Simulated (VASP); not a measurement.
# Electronic-structure run of TiN (part 1 of 2)

System: TiN (2 atoms in the cell).
Method: Kohn-Sham DFT of a periodic cell, PBE, VASP PAW PBE potentials, recommended, no spin polarisation (VASP 6.6.1).

The structure derives from an entry of the Crystallography Open Database.

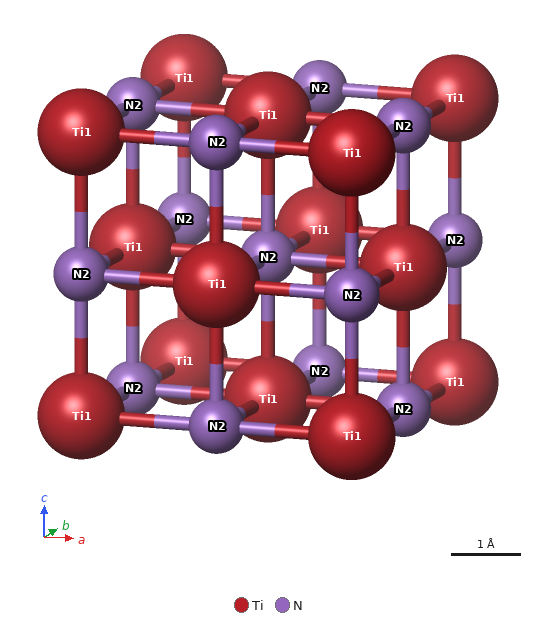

**Figure 1.** The input geometry (ball-and-stick view of the cell 4 times as large as that of the calculation, set on its symmetry axes, seen slightly off an axis; atoms are numbered from 1 in the order of the input).

**Key numbers**

| quantity | value |
| --- | --- |
| outcome | converged |
| space group (tolerance 0.01 Å) | Fm-3m (225) |
| electrons treated | 17 |
| free energy | −19.6201 eV |
| Fermi energy of the self-consistent step | 11.811 eV |
| gap on the k-point mesh | none (metallic) |
| gap on the band path | 0.00 eV |
| pressure | 9.11 GPa |
| largest force (length of the vector) | under 0.001 eV/Å |
| hardware | 1 thread of Intel Xeon @ 2.90GHz (Ice Lake), 192 GiB of memory available, shared host |
| wall time | 93 s |
| peak memory | 0.19 GiB |

**Remarks**

The cell holds an odd number of electrons but the run has no spin polarisation. The cell is under a pressure of 9.1 GPa at this level, so it is not at its volume of zero pressure.

**INCAR**
```
PREC = Accurate
ENCUT = 520
EDIFF = 1E-6
ISMEAR = 1
SIGMA = 0.1
LREAL = F
LASPH = T
NELM = 80
ALGO = Normal
ISIF = 2
LWAVE = F
LCHARG = F
LMAXMIX = 4
GGA = PE
NBANDS = 16
```

**KPOINTS**
```
Automatic mesh
0
Gamma
  16 16 16
```

**KPOINTS_OPT**
```
explicit points
252
Reciprocal
 0.0000000000  0.0000000000  0.0000000000 1
 0.0357142857  0.0000000000  0.0357142857 1
 0.0714285714  0.0000000000  0.0714285714 1
 0.1071428571  0.0000000000  0.1071428571 1
 0.1428571429  0.0000000000  0.1428571429 1
 0.1785714286  0.0000000000  0.1785714286 1
 0.2142857143  0.0000000000  0.2142857143 1
 0.2500000000  0.0000000000  0.2500000000 1
 0.2857142857  0.0000000000  0.2857142857 1
 0.3214285714  0.0000000000  0.3214285714 1
 0.3571428571  0.0000000000  0.3571428571 1
 0.3928571429  0.0000000000  0.3928571429 1
 0.4285714286  0.0000000000  0.4285714286 1
 0.4642857143  0.0000000000  0.4642857143 1
 0.5000000000  0.0000000000  0.5000000000 1
 0.5000000000  0.0000000000  0.5000000000 1
 0.5000000000  0.0178571429  0.5178571429 1
 0.5000000000  0.0357142857  0.5357142857 1
 0.5000000000  0.0535714286  0.5535714286 1
 0.5000000000  0.0714285714  0.5714285714 1
 0.5000000000  0.0892857143  0.5892857143 1
 0.5000000000  0.1071428571  0.6071428571 1
 0.5000000000  0.1250000000  0.6250000000 1
 0.5000000000  0.1428571429  0.6428571429 1
 0.5000000000  0.1607142857  0.6607142857 1
 0.5000000000  0.1785714286  0.6785714286 1
 0.5000000000  0.1964285714  0.6964285714 1
 0.5000000000  0.2142857143  0.7142857143 1
 0.5000000000  0.2321428571  0.7321428571 1
 0.5000000000  0.2500000000  0.7500000000 1
 0.5000000000  0.2500000000  0.7500000000 1
 0.4910714286  0.2589285714  0.7500000000 1
 0.4821428571  0.2678571429  0.7500000000 1
 0.4732142857  0.2767857143  0.7500000000 1
 0.4642857143  0.2857142857  0.7500000000 1
 0.4553571429  0.2946428571  0.7500000000 1
 0.4464285714  0.3035714286  0.7500000000 1
 0.4375000000  0.3125000000  0.7500000000 1
 0.4285714286  0.3214285714  0.7500000000 1
 0.4196428571  0.3303571429  0.7500000000 1
 0.4107142857  0.3392857143  0.7500000000 1
 0.4017857143  0.3482142857  0.7500000000 1
 0.3928571429  0.3571428571  0.7500000000 1
 0.3839285714  0.3660714286  0.7500000000 1
 0.3750000000  0.3750000000  0.7500000000 1
 0.3750000000  0.3750000000  0.7500000000 1
 0.3482142857  0.3482142857  0.6964285714 1
 0.3214285714  0.3214285714  0.6428571429 1
 0.2946428571  0.2946428571  0.5892857143 1
 0.2678571429  0.2678571429  0.5357142857 1
 0.2410714286  0.2410714286  0.4821428571 1
 0.2142857143  0.2142857143  0.4285714286 1
 0.1875000000  0.1875000000  0.3750000000 1
 0.1607142857  0.1607142857  0.3214285714 1
 0.1339285714  0.1339285714  0.2678571429 1
 0.1071428571  0.1071428571  0.2142857143 1
 0.0803571429  0.0803571429  0.1607142857 1
 0.0535714286  0.0535714286  0.1071428571 1
 0.0267857143  0.0267857143  0.0535714286 1
 0.0000000000  0.0000000000  0.0000000000 1
 0.0000000000  0.0000000000  0.0000000000 1
 0.0357142857  0.0357142857  0.0357142857 1
 0.0714285714  0.0714285714  0.0714285714 1
 0.1071428571  0.1071428571  0.1071428571 1
 0.1428571429  0.1428571429  0.1428571429 1
 0.1785714286  0.1785714286  0.1785714286 1
 0.2142857143  0.2142857143  0.2142857143 1
 0.2500000000  0.2500000000  0.2500000000 1
 0.2857142857  0.2857142857  0.2857142857 1
 0.3214285714  0.3214285714  0.3214285714 1
 0.3571428571  0.3571428571  0.3571428571 1
 0.3928571429  0.3928571429  0.3928571429 1
 0.4285714286  0.4285714286  0.4285714286 1
 0.4642857143  0.4642857143  0.4642857143 1
 0.5000000000  0.5000000000  0.5000000000 1
 0.5000000000  0.5000000000  0.5000000000 1
 0.5089285714  0.4821428571  0.5089285714 1
 0.5178571429  0.4642857143  0.5178571429 1
 0.5267857143  0.4464285714  0.5267857143 1
 0.5357142857  0.4285714286  0.5357142857 1
 0.5446428571  0.4107142857  0.5446428571 1
 0.5535714286  0.3928571429  0.5535714286 1
 0.5625000000  0.3750000000  0.5625000000 1
 0.5714285714  0.3571428571  0.5714285714 1
 0.5803571429  0.3392857143  0.5803571429 1
 0.5892857143  0.3214285714  0.5892857143 1
 0.5982142857  0.3035714286  0.5982142857 1
 0.6071428571  0.2857142857  0.6071428571 1
 0.6160714286  0.2678571429  0.6160714286 1
 0.6250000000  0.2500000000  0.6250000000 1
 0.6250000000  0.2500000000  0.6250000000 1
 0.6160714286  0.2500000000  0.6339285714 1
 0.6071428571  0.2500000000  0.6428571429 1
 0.5982142857  0.2500000000  0.6517857143 1
 0.5892857143  0.2500000000  0.6607142857 1
 0.5803571429  0.2500000000  0.6696428571 1
 0.5714285714  0.2500000000  0.6785714286 1
 0.5625000000  0.2500000000  0.6875000000 1
 0.5535714286  0.2500000000  0.6964285714 1
 0.5446428571  0.2500000000  0.7053571429 1
 0.5357142857  0.2500000000  0.7142857143 1
 0.5267857143  0.2500000000  0.7232142857 1
 0.5178571429  0.2500000000  0.7321428571 1
 0.5089285714  0.2500000000  0.7410714286 1
 0.5000000000  0.2500000000  0.7500000000 1
 0.5000000000  0.2500000000  0.7500000000 1
 0.5000000000  0.2678571429  0.7321428571 1
 0.5000000000  0.2857142857  0.7142857143 1
 0.5000000000  0.3035714286  0.6964285714 1
 0.5000000000  0.3214285714  0.6785714286 1
 0.5000000000  0.3392857143  0.6607142857 1
 0.5000000000  0.3571428571  0.6428571429 1
 0.5000000000  0.3750000000  0.6250000000 1
 0.5000000000  0.3928571429  0.6071428571 1
 0.5000000000  0.4107142857  0.5892857143 1
 0.5000000000  0.4285714286  0.5714285714 1
 0.5000000000  0.4464285714  0.5535714286 1
 0.5000000000  0.4642857143  0.5357142857 1
 0.5000000000  0.4821428571  0.5178571429 1
 0.5000000000  0.5000000000  0.5000000000 1
 0.5000000000  0.5000000000  0.5000000000 1
 0.4910714286  0.4910714286  0.5178571429 1
 0.4821428571  0.4821428571  0.5357142857 1
 0.4732142857  0.4732142857  0.5535714286 1
 0.4642857143  0.4642857143  0.5714285714 1
 0.4553571429  0.4553571429  0.5892857143 1
 0.4464285714  0.4464285714  0.6071428571 1
 0.4375000000  0.4375000000  0.6250000000 1
 0.4285714286  0.4285714286  0.6428571429 1
 0.4196428571  0.4196428571  0.6607142857 1
 0.4107142857  0.4107142857  0.6785714286 1
 0.4017857143  0.4017857143  0.6964285714 1
 0.3928571429  0.3928571429  0.7142857143 1
 0.3839285714  0.3839285714  0.7321428571 1
 0.3750000000  0.3750000000  0.7500000000 1
 0.6250000000  0.2500000000  0.6250000000 1
 0.6160714286  0.2321428571  0.6160714286 1
 0.6071428571  0.2142857143  0.6071428571 1
 0.5982142857  0.1964285714  0.5982142857 1
 0.5892857143  0.1785714286  0.5892857143 1
 0.5803571429  0.1607142857  0.5803571429 1
 0.5714285714  0.1428571429  0.5714285714 1
 0.5625000000  0.1250000000  0.5625000000 1
 0.5535714286  0.1071428571  0.5535714286 1
 0.5446428571  0.0892857143  0.5446428571 1
 0.5357142857  0.0714285714  0.5357142857 1
 0.5267857143  0.0535714286  0.5267857143 1
 0.5178571429  0.0357142857  0.5178571429 1
 0.5089285714  0.0178571429  0.5089285714 1
 0.5000000000  0.0000000000  0.5000000000 1
 0.0000000000  0.0000000000  0.0000000000 1
 0.0000000000  0.0040469900  0.0040469900 1
 0.0000000000 -0.0040469900 -0.0040469900 1
 0.0000000000  0.0118037300  0.0118037300 1
 0.0000000000 -0.0118037300 -0.0118037300 1
 0.0028616600  0.0028616600  0.0057233100 1
-0.0028616600 -0.0028616600 -0.0057233100 1
 0.0083464900  0.0083464900  0.0166929900 1
-0.0083464900 -0.0083464900 -0.0166929900 1
 0.0046730600  0.0046730600  0.0046730600 1
-0.0046730600 -0.0046730600 -0.0046730600 1
 0.0136297700  0.0136297700  0.0136297700 1
-0.0136297700 -0.0136297700 -0.0136297700 1
-0.0028616600  0.0028616600  0.0000000000 1
 0.0028616600 -0.0028616600 -0.0000000000 1
-0.0083464900  0.0083464900  0.0000000000 1
 0.0083464900 -0.0083464900 -0.0000000000 1
 0.3750000000  0.3750000000  0.7500000000 1
 0.3750000000  0.3790469900  0.7540469900 1
 0.3750000000  0.3709530100  0.7459530100 1
 0.3750000000  0.3868037300  0.7618037300 1
 0.3750000000  0.3631962700  0.7381962700 1
 0.3778616600  0.3778616600  0.7557233100 1
 0.3721383400  0.3721383400  0.7442766900 1
 0.3833464900  0.3833464900  0.7666929900 1
 0.3666535100  0.3666535100  0.7333070100 1
 0.3796730600  0.3796730600  0.7546730600 1
 0.3703269400  0.3703269400  0.7453269400 1
 0.3886297700  0.3886297700  0.7636297700 1
 0.3613702300  0.3613702300  0.7363702300 1
 0.3721383400  0.3778616600  0.7500000000 1
 0.3778616600  0.3721383400  0.7500000000 1
 0.3666535100  0.3833464900  0.7500000000 1
 0.3833464900  0.3666535100  0.7500000000 1
 0.5000000000  0.5000000000  0.5000000000 1
 0.5000000000  0.5040469900  0.5040469900 1
 0.5000000000  0.4959530100  0.4959530100 1
 0.5000000000  0.5118037300  0.5118037300 1
 0.5000000000  0.4881962700  0.4881962700 1
 0.5028616600  0.5028616600  0.5057233100 1
 0.4971383400  0.4971383400  0.4942766900 1
 0.5083464900  0.5083464900  0.5166929900 1
 0.4916535100  0.4916535100  0.4833070100 1
 0.5046730600  0.5046730600  0.5046730600 1
 0.4953269400  0.4953269400  0.4953269400 1
 0.5136297700  0.5136297700  0.5136297700 1
 0.4863702300  0.4863702300  0.4863702300 1
 0.4971383400  0.5028616600  0.5000000000 1
 0.5028616600  0.4971383400  0.5000000000 1
 0.4916535100  0.5083464900  0.5000000000 1
 0.5083464900  0.4916535100  0.5000000000 1
 0.6250000000  0.2500000000  0.6250000000 1
 0.6250000000  0.2540469900  0.6290469900 1
 0.6250000000  0.2459530100  0.6209530100 1
 0.6250000000  0.2618037300  0.6368037300 1
 0.6250000000  0.2381962700  0.6131962700 1
 0.6278616600  0.2528616600  0.6307233100 1
 0.6221383400  0.2471383400  0.6192766900 1
 0.6333464900  0.2583464900  0.6416929900 1
 0.6166535100  0.2416535100  0.6083070100 1
 0.6296730600  0.2546730600  0.6296730600 1
 0.6203269400  0.2453269400  0.6203269400 1
 0.6386297700  0.2636297700  0.6386297700 1
 0.6113702300  0.2363702300  0.6113702300 1
 0.6221383400  0.2528616600  0.6250000000 1
 0.6278616600  0.2471383400  0.6250000000 1
 0.6166535100  0.2583464900  0.6250000000 1
 0.6333464900  0.2416535100  0.6250000000 1
 0.5000000000  0.2500000000  0.7500000000 1
 0.5000000000  0.2540469900  0.7540469900 1
 0.5000000000  0.2459530100  0.7459530100 1
 0.5000000000  0.2618037300  0.7618037300 1
 0.5000000000  0.2381962700  0.7381962700 1
 0.5028616600  0.2528616600  0.7557233100 1
 0.4971383400  0.2471383400  0.7442766900 1
 0.5083464900  0.2583464900  0.7666929900 1
 0.4916535100  0.2416535100  0.7333070100 1
 0.5046730600  0.2546730600  0.7546730600 1
 0.4953269400  0.2453269400  0.7453269400 1
 0.5136297700  0.2636297700  0.7636297700 1
 0.4863702300  0.2363702300  0.7363702300 1
 0.4971383400  0.2528616600  0.7500000000 1
 0.5028616600  0.2471383400  0.7500000000 1
 0.4916535100  0.2583464900  0.7500000000 1
 0.5083464900  0.2416535100  0.7500000000 1
 0.5000000000  0.0000000000  0.5000000000 1
 0.5000000000  0.0040469900  0.5040469900 1
 0.5000000000 -0.0040469900  0.4959530100 1
 0.5000000000  0.0118037300  0.5118037300 1
 0.5000000000 -0.0118037300  0.4881962700 1
 0.5028616600  0.0028616600  0.5057233100 1
 0.4971383400 -0.0028616600  0.4942766900 1
 0.5083464900  0.0083464900  0.5166929900 1
 0.4916535100 -0.0083464900  0.4833070100 1
 0.5046730600  0.0046730600  0.5046730600 1
 0.4953269400 -0.0046730600  0.4953269400 1
 0.5136297700  0.0136297700  0.5136297700 1
 0.4863702300 -0.0136297700  0.4863702300 1
 0.4971383400  0.0028616600  0.5000000000 1
 0.5028616600 -0.0028616600  0.5000000000 1
 0.4916535100  0.0083464900  0.5000000000 1
 0.5083464900 -0.0083464900  0.5000000000 1
```

**POSCAR**
```
TiN                                     
1.0
    0.0000000000      2.1029354761      2.1029354761
    2.1029354761      0.0000000000      2.1029354761
    2.1029354761      2.1029354761      0.0000000000
  Ti              N             
     1     1
Direct
     0.0000000000000000    0.0000000000000000    0.0000000000000000
     0.5000000000000000    0.5000000000000000    0.5000000000000000
```

Command:
```bash
cat potpaw_PBE.64/Ti_sv/POTCAR potpaw_PBE.64/N/POTCAR > POTCAR
mpirun -np 1 vasp_std > vasp.out
```

**OSZICAR**
```
N       E                     dE             d eps       ncg     rms          rms(c)
DAV:   1     0.132711388264E+03    0.13271E+03   -0.82137E+03  4672   0.127E+03
DAV:   2    -0.168812279823E+02   -0.14959E+03   -0.14013E+03  5152   0.348E+02
DAV:   3    -0.245794341791E+02   -0.76982E+01   -0.76315E+01  5976   0.812E+01
DAV:   4    -0.247545584753E+02   -0.17512E+00   -0.17502E+00  5544   0.117E+01
DAV:   5    -0.247582224283E+02   -0.36640E-02   -0.36639E-02  5560   0.150E+00    0.190E+01
DAV:   6    -0.199682188856E+02    0.47900E+01   -0.12716E+01  6120   0.539E+01    0.693E+00
DAV:   7    -0.196544732122E+02    0.31375E+00   -0.15646E+00  5456   0.157E+01    0.534E+00
DAV:   8    -0.198498790997E+02   -0.19541E+00   -0.95010E-01  6424   0.146E+01    0.603E+00
DAV:   9    -0.196281414179E+02    0.22174E+00   -0.30475E-01  5392   0.868E+00    0.151E+00
DAV:  10    -0.196228749889E+02    0.52664E-02   -0.28488E-02  5696   0.188E+00    0.405E-01
DAV:  11    -0.196200578145E+02    0.28172E-02   -0.43243E-03  6832   0.849E-01    0.112E-01
DAV:  12    -0.196200763107E+02   -0.18496E-04   -0.34717E-04  4856   0.175E-01    0.349E-02
DAV:  13    -0.196200797397E+02   -0.34291E-05   -0.34676E-05  5856   0.796E-02    0.131E-02
DAV:  14    -0.196200794406E+02    0.29918E-06   -0.34759E-06  5040   0.232E-02
   1 F= -.19620079E+02 E0= -.19619619E+02  d E =-.138087E-02
       N       E                     dE             ncg
DAV:   1    -0.645572959367E+04   -0.10533E+06     4664
DAV:   2    -0.261992734097E+05   -0.19744E+05     5344
DAV:   3    -0.271697690556E+05   -0.97050E+03     5880
DAV:   4    -0.271872240025E+05   -0.17455E+02     5456
DAV:   5    -0.271875647805E+05   -0.34078E+00     5424
DAV:   6    -0.271875723767E+05   -0.75962E-02     5704
DAV:   7    -0.271875725865E+05   -0.20982E-03     5664
DAV:   8    -0.271875725926E+05   -0.60788E-05     4784
DAV:   9    -0.271875725930E+05   -0.40705E-06     3392
       N       E                     dE             ncg
DAV:   1     0.244819110587E+05   -0.76823E+05     3432
DAV:   2     0.101260667475E+05   -0.14356E+05     4008
DAV:   3     0.943823080149E+04   -0.68784E+03     4144
DAV:   4     0.942433330656E+04   -0.13897E+02     4040
DAV:   5     0.942406992268E+04   -0.26338E+00     3864
DAV:   6     0.942406363832E+04   -0.62844E-02     4248
DAV:   7     0.942406345067E+04   -0.18765E-03     4160
DAV:   8     0.942406344460E+04   -0.60715E-05     3488
DAV:   9     0.942406344425E+04   -0.34548E-06     2616
```

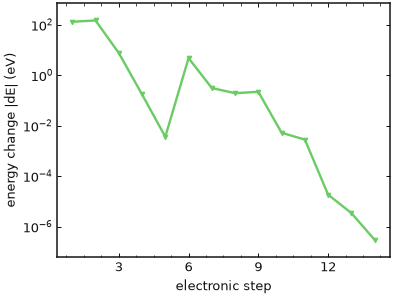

**Figure 2.** Convergence of the self-consistent field: energy change |dE| against the electronic step. It takes 14 electronic steps. The density is held fixed in the first few steps, and dE rises again when its update begins.

**Parts of OUTCAR**
```
PREC = Accurate
   ENCUT = 520
   EDIFF = 1E-6
   ISMEAR = 1
   LREAL = F
   LASPH = T
   NELM = 80
   ISIF = 2
   GGA = PE

 ion  position               nearest neighbor table
   1  0.000  0.000  0.000-   2 2.10   2 2.10   2 2.10   2 2.10   2 2.10   2 2.10
   2  0.500  0.500  0.500-   1 2.10   1 2.10   1 2.10   1 2.10   1 2.10   1 2.10

  LATTYP: Found a face centered cubic cell.
 ALAT       =     4.2058709522

  Lattice vectors:

 A1 = (   0.0000000000,   2.1029354761,   2.1029354761)
 A2 = (   2.1029354761,   0.0000000000,   2.1029354761)
 A3 = (   2.1029354761,   2.1029354761,   0.0000000000)

Analysis of symmetry for initial positions (statically):
=====================================================================
 Subroutine PRICEL returns:
 Original cell was already a primitive cell.
```
